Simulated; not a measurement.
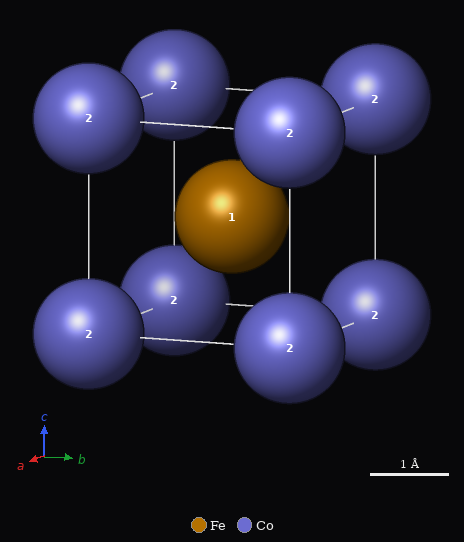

Fig. 1: The structure (spheres-only view of the cell of the calculation, seen slightly off an axis; atoms are numbered from 1 in the order of the input).

**Band-structure calculation, with input and output: FeCo**

The run: band-structure calculation of FeCo (2 atoms in the cell). Method and program: DFT r2SCAN, scalar-relativistic, plane waves, PAW, spin-polarised.

The structure derives from an entry of the Crystallography Open Database. Figures and captions count atoms from 1; the log counts them from 0 in places.

**Input file**
```yaml
crystal:
  lattice:
    - [2.8379341899, 0.0, 0.0]
    - [0.0, 2.8379341899, 0.0]
    - [0.0, 0.0, 2.8379341899]
  atoms:
    - { symbol: Fe, position: [0.5, 0.5, 0.5], spin: 3.4 }
    - { symbol: Co, position: [0.0, 0.0, 0.0], spin: 2.16 }
basis:
  ecutwfc: 500
  ecutrho_ratio: 4
kpoints:
  mp_grid: { grid: [12, 12, 12] }
  band_path:
    path:
      - [[0.0, 0.0, 0.0], [0.0, 0.5, 0.0], [0.5, 0.5, 0.0], [0.0, 0.0, 0.0], [0.5, 0.5, 0.5], [0.0, 0.5, 0.0]]
      - [[0.5, 0.5, 0.5], [0.5, 0.5, 0.0]]
    npoints: 14
hamiltonian:
  xc: r2scan
scf:
  occupations: { method: gaussian, width: 0.05 }
  n_extra_bands: 16
output:
  forces: true
  stress: true
  eigenvalues: true
  populations: true
  dos: { projected: true, de: 0.02, nscf_kmesh: { grid: [18, 18, 18] } }
  bader: true
  write_density: true
  write_potential: true
  elf: true
  volumetric_format: npy
magnetization:
  spin_polarized: true
checkpoint:
  read: start.run
  write: ck
  compress: false
  write_wavefunctions: false
  write_every: 100000
```

Run as:
```bash
dft run input.yaml --threads 4 --pin off --max-ram 7168MiB --backend cpu --events-out ev --progress --plain --runs-dir out
```

**The program's output**
```
Warning: checkpoint.read: spin seed differs: saved 00d54c37c0f0…, current 23994c6651db…; the loaded state replaces the seed-built initial guess (but the starting_ns of a DFT+U solve that opens without the state's occupation matrices), so the run may converge into the producing seed's basin, or, where the symmetry group that follows from this deck's starting moments and starting_ns does not hold the saved magnetisation, lose that magnetisation at its first build. Where atoms have moved since the state was saved, this difference can also decide whether moments are moved with them. A self-consistent run of this deck without the state starts from its starting moments and, under a DFT+U term, its starting_ns
scf.n_extra_bands = 16 over 17 filled bands (N_el = 33.0): the run solves 33 bands
Engine: dft, aarch64-unknown-linux-gnu
Pseudopotentials: kind: paw
Pseudopotential: Fe, paw, valence charge 16, recommended cutoff 500 eV (meta_gga), Fe.paw
Pseudopotential: Co, paw, valence charge 17, recommended cutoff 500 eV (meta_gga), Co.paw
Functional definition: r2SCAN
  parameter k0 = 0.174
  parameter k1 = 0.065
  parameter a1 = 4.9479
  exchange = r2scan_x(k0 = k0, k1 = k1, a1 = a1)
  correlation = r2scan_c
Crystal: 2 atoms, lattice volume = 22.856 Å³
Basis set: ecut = 500 eV, 587 PW (Γ), exchange–correlation on 96×96×96 points (64 copies of the dense FFT grid, shifted against one another)
Bands: 33, of which v1, the nominal top of the filled ones, is band 17 counted from 1 (16 counted from 0)
Symmetry: 48 space group operations
Space group: Pm-3m (ITA 221), of the structure as read, at distance tolerance 2.8e-5 Å
Magnetic group: BNS 221.92 (UNI 1594), of the structure as read, at distance tolerance 2.8e-5 Å
k-points: 84 of 1728
Non-local potential: Fe, projectors of the file, l = 0: 3, l = 1: 2, l = 2: 3, l = 3: 1
Non-local potential: Co, projectors of the file, l = 0: 3, l = 1: 2, l = 2: 3, l = 3: 1
PAW form: soft (Blöchl's): semilocal exchange-correlation on the pseudo side does not see the compensation charge
PAW frozen core: Fe, regenerated for the run's functional (the file was generated under x = pbe(κ = 0.804, μ = 0.2195149727645171), c = pbe(β = 0.06672455060314922))
PAW frozen core: Co, regenerated for the run's functional (the file was generated under x = pbe(κ = 0.804, μ = 0.2195149727645171), c = pbe(β = 0.06672455060314922))
PAW one-centre angular grid: Fe, 590 points (default); XC on 160 Gauss nodes
PAW one-centre angular grid: Co, 590 points (default); XC on 160 Gauss nodes
Initial density: read from a saved state, or passed on in memory by an earlier SCF of this step, an earlier step, the calling program or the single point that the run made first
Stability of the state it starts from, as read at its close in the collinear treatment: not read, because the mixer in use, unlike msr1, does not test its closes by its own steps (another_mixer); its run was given moments
Starting moments: Σ|m| = 5.56 μB on 2 of 2 sites; this step starts from the density that it was given
Initial wavefunctions: pseudopotential atomic-orbital guess
Functional: x = r2scan, c = r2scan; τ floored in thin density (d = 2e-4 eV/Å³)
iter 1 solved again at ethr=2.26e-9 eV; its pass at ethr=3.10e-3 eV (dr2=7.46e-7 eV) is discarded
SCF iter   1: F=—  HF=-9617.887040 eV  |F-HF|=—  |Δ(HF+E_count)|=         —  Δρ=8.21e-7 (↑8.21e-7 ↓5.98e-7)  dr2=2.12e-10  dr2_τ=9.00e-12  dr2_m=1.25e-11  M=4.811 μB ∫|m|=5.344 μB  β_m=1.20  ethr=2.26e-9  ⟨swp⟩=4.2  Hψ=44241  notcnv=0
preconditioner: auto → none  [metal: Δε(μ)=0.027 eV  Ē_g=22.200 eV  σ=0.050 eV  W_gap=0.29  n_scr=6 (ndim 8)  ℏωp=32.0 eV  f_vac=0.000  D(μ)=0.69/eV (n_scr^D=6)]
SCF iter   2: F=-9617.887040 eV  HF=-9617.887040 eV  |F-HF|=3.86e-9  |Δ(HF+E_count)|=   4.36e-8  Δρ=1.05e-6 (↑8.83e-7 ↓1.05e-6)  dr2=2.23e-10  dr2_τ=6.22e-12  dr2_m=7.40e-11  M=4.811 μB ∫|m|=5.344 μB  ethr=1.00e-12  ⟨swp⟩=9.1  Hψ=27032  notcnv=0
SCF 1 converged in 2 iterations: F = -9617.887040 eV  dr2 = 2.23e-10
  greatest PAW one-centre occupation: 1.005 electrons in one spin orbital (limit 2), on the Fe atom at site 0 (counted from 0), in its partial waves of l = 1
this state was not tested for a lower state beside it, because the mixer in use, unlike msr1, does not test its closes by its own steps (another_mixer; see scf.mixing.algorithm and scf.lower_state_search)
NSCF: frozen V_eff on 86 k-points
NSCF: frozen V_eff on 220 k-points
SCF converged after 2 iterations
Magnetization: 4.8107 μB (18.9054 up, 14.0946 down)
Absolute magnetization: 5.3453 μB (∫|ρ↑−ρ↓|, with the PAW one-centre terms)
Spin contamination: 0.1738 ħ² per cell (⟨S²⟩ above its minimum at these occupations)
Per-site moments (μB) at R_I (Å): [(3.089979411110796, 1.0138107798727471), (1.9591315904541402, 1.0138107798727471)]
Free energy (F): -9617.887040 eV
Harris-Foulkes:  -9617.887040 eV  (|F-HF|=3.86e-9)
Internal energy: -9617.886173 eV  (E = F + TS)
E sigma→0 (E₀):  -9617.886606 eV
Entropy (-TS):   -0.000867 eV (-0.433 meV/atom)
Fermi energy:    18.672411 eV
--- Per-component energies (eV) ---
  E_band       = -524.727234
  E_kinetic    = 800.301180
  E_local      = -4982.718286  (includes V_loc(G=0)·N_el)
  E_nonlocal   = 679.913224
  E_hartree    = 2088.612364
  E_xc         = -270.384280
  E_vxc        = -397.236949  (∫ρ·V_xc dr)
  E_paw        = -2903.231183  (= ΣΔE_a)
  E_vpaw       = -828.946044  (= ΣTr[D̂ρ^β])
  E_aug_tail   = 0.000308  (compensation charges beyond the density's cutoff)
  E_vtau       = 26.735125  (kinetic-family band-sum trace: ∫τ·v_τ [+ j·A + Jᵃ·Aᵃ] dr)
  E_ewald      = -5029.794818
  E_core_change = -0.584681  (= ΣΔE_core)
  E_smearing   = -0.000867  (= −TS)
  E_closure    = -0.000000  (closes the sum)
  Σ components = -9617.887040   (vs F -9617.887040, Δ=0.00e0)
--- Forces (eV/Å), atoms counted from 1 ---
  atom   1  Fe     0.00000000     0.00000000     0.00000000
  atom   2  Co    -0.00000000     0.00000000     0.00000000
  max |Σ_I F_I| component: 2.95e-29 eV/Å
--- Stress (GPa, compression-positive) ---
       -0.003515      -0.000000       0.000000
       -0.000000      -0.003515       0.000000
        0.000000       0.000000      -0.003515
  P = ⅓ Tr σ = -0.0035 GPa (-0.035 kbar)
--- Band table (eV; the first three rows and the last of 168) ---
  k-point 0 ↑: bands = ["-82.0344", "-74.7729", "-43.8208", "-43.8208", "-43.8208", "-39.4112", "-39.4112", "-39.4112", "8.9752", "12.2811", "12.2811", "14.6309", "14.6309", "14.6309", "15.6453", "15.6453", "16.9274", "16.9274", "16.9274", "27.7693", "27.7693", "27.7693", "33.3218", "33.3218", "38.2855", "43.4137", "43.4137", "43.4137", "48.6211", "48.6211", "50.4826", "50.4826", "50.4826"]
  k-point 1 ↑: bands = ["-82.0342", "-74.7726", "-43.8232", "-43.8204", "-43.8204", "-39.4156", "-39.4111", "-39.4111", "9.1222", "12.3372", "12.3427", "14.6294", "14.6294", "14.6664", "15.5896", "15.6674", "16.8248", "16.8248", "16.8893", "26.6743", "28.0295", "28.0295", "33.3709", "34.1215", "38.7996", "42.4549", "43.2400", "43.2400", "47.1349", "48.6090", "48.6090", "49.9059", "50.5221"]
  k-point 2 ↑: bands = ["-82.0336", "-74.7718", "-43.8299", "-43.8193", "-43.8193", "-39.4274", "-39.4109", "-39.4109", "9.5539", "12.5017", "12.5123", "14.6302", "14.6302", "14.7703", "15.4258", "15.7325", "16.5526", "16.5526", "16.7782", "24.5398", "28.7728", "28.7728", "33.5221", "35.1807", "40.5520", "40.7395", "42.4316", "42.4316", "44.9405", "47.6544", "47.6544", "50.6440", "52.5950"]
  k-point 83 ↓: bands = ["-78.7763", "-70.0321", "-40.6704", "-40.6704", "-40.6704", "-34.7907", "-34.7907", "-34.7907", "15.5146", "15.5146", "15.5146", "16.0947", "16.0947", "16.0947", "20.1059", "20.1059", "20.7396", "20.7396", "26.9996", "26.9996", "26.9996", "27.4978", "27.4978", "27.4978", "28.8853", "30.5614", "57.9956", "57.9956", "57.9956", "58.0544", "58.0544", "58.0544", "58.7079"]
--- Löwdin populations: 2 sites ---
  site symbol       q [e]    m [muB]
     0     Fe     15.6785     3.1133
     1     Co     16.7758     1.9438
  spilling = 0.016538 (of n_electrons = 33.000000)
--- Bader charges: 2 sites ---
  site symbol  charge [e]  shift [e]    m [muB]
     0     Fe      0.2650     0.0013     3.0204
     1     Co     -0.2650     0.0013     1.7903
  estimated error of the sums over rays = 4.9e-4 e
```

**File bader_charges.tsv**
```
# site	symbol	x_ang	y_ang	z_ang	partial_charge_e	electrons	volume_ang3	relative_density_drop	shared_charge_e	partial_wave_shift_e	spin_moment_mub
# quadrature_error_electrons = 4.9e-4
0	Fe	1.4190	1.4190	1.4190	0.26499	25.73501	10.93	-	0.26499	0.00131	3.02038
1	Co	0.0000	0.0000	0.0000	-0.26499	27.26499	11.93	-	-0.26499	0.00131	1.79032
```

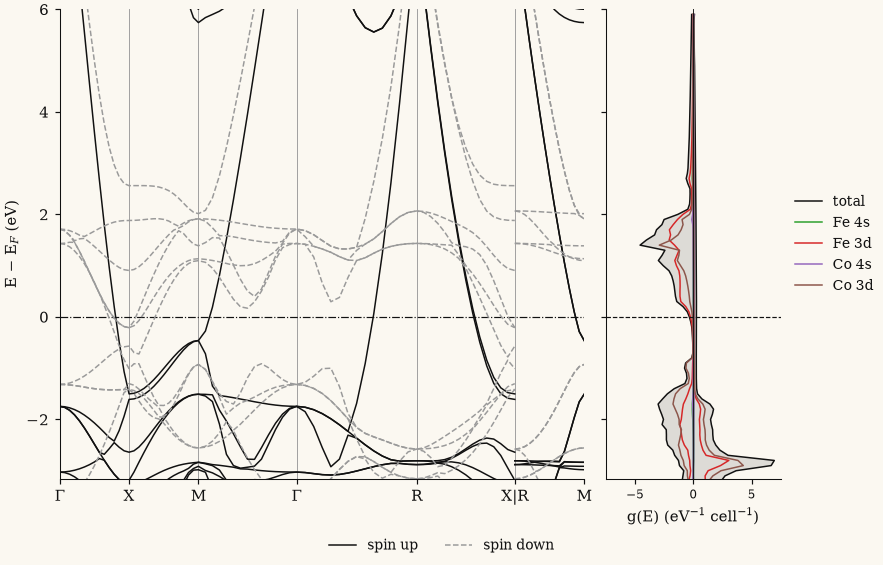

Fig. 2: Band structure along Γ–X–M–Γ–R–X|R–M and density of states (projected on Löwdin-orthogonalised atomic shells), with energies from the Fermi level. Bands cross the Fermi level: a metal at this level of theory.

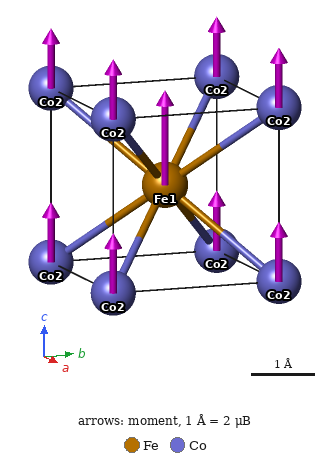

Fig. 3: Magnetic moments of the sites as pink arrows (ball-and-stick view of the cell of the calculation, seen slightly off an axis; atoms are numbered from 1 in the order of the input); small moments hardly show. The run is collinear, so the axis drawn is arbitrary. Site moments: Fe1 (3.09 μB); Co2 (1.96 μB). They are counted near the atoms and needn't add up to the moment of the cell.

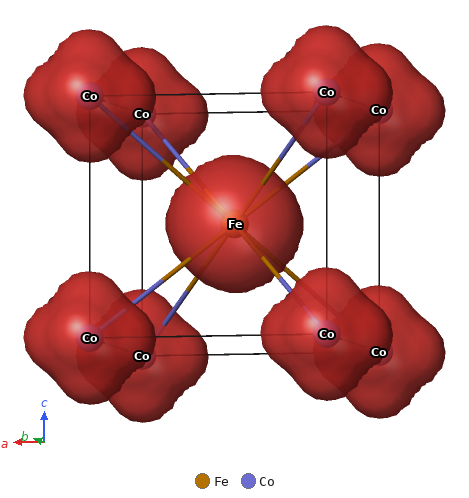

Fig. 4: Isosurfaces of the spin density (up minus down) at +0.3 (red) and −0.3 e/Å³ (blue), seen at an oblique angle. Sticks mark near contacts. The outline is the cell set on symmetry axes. The cell of the calculation (2 atoms) carries 4.8 μB net. Only one sign reaches the isovalue. The plotted fields are those of the smooth pseudo-waves, so they aren't physical inside the PAW spheres.

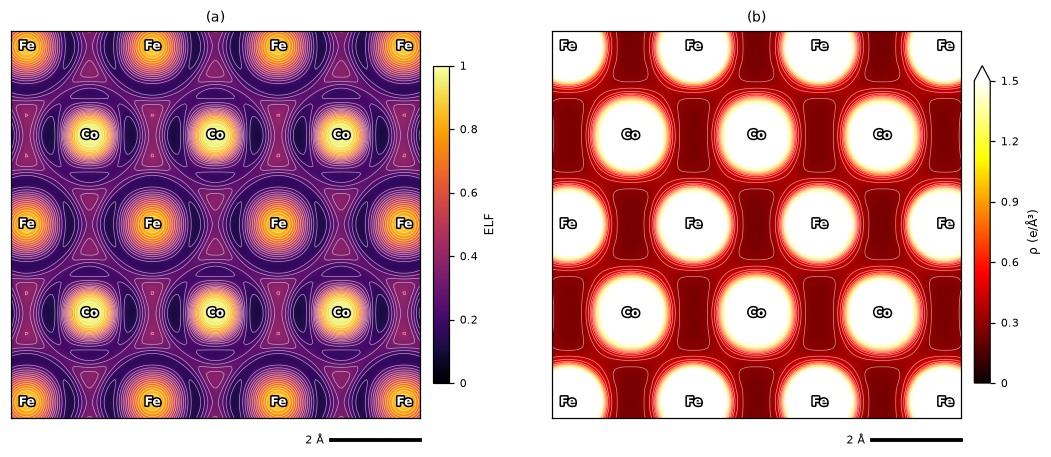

Fig. 5: (a) electron localisation function; (b) valence pseudo-density on the (011̄) plane of the conventional cell. Fe–Co (2.46 Å): ρ is about 0.35 e/Å³ halfway; the ELF is about 0.25 at the midpoint (no localised pair between them). Away from the nuclei the density in this plane falls to 0.24 e/Å³ at its lowest. The strong features right at Fe and Co lie inside the PAW spheres (semicore, d or f shells) and say nothing about bonding.

**Results in brief**

```csv
quantity,value
outcome,converged
space group (tolerance 0.01 Å),Pm-3m (221)
electrons treated,33
free energy,−9617.8870 eV
Fermi energy,18.672 eV
gap on the k-point mesh,none (metallic)
net moment of the cell,4.81 μB
integrated absolute moment,5.35 μB
pressure,0.00 GPa
largest force (length of the vector),under 0.001 eV/Å
hardware,"4 threads of Arm Neoverse V2, 24 GiB of memory available, shared host"
wall time,13 s (CPU time 50 s)
peak memory,0.5 GiB
```

**Remarks**

The program warns: no lower state was ruled out.
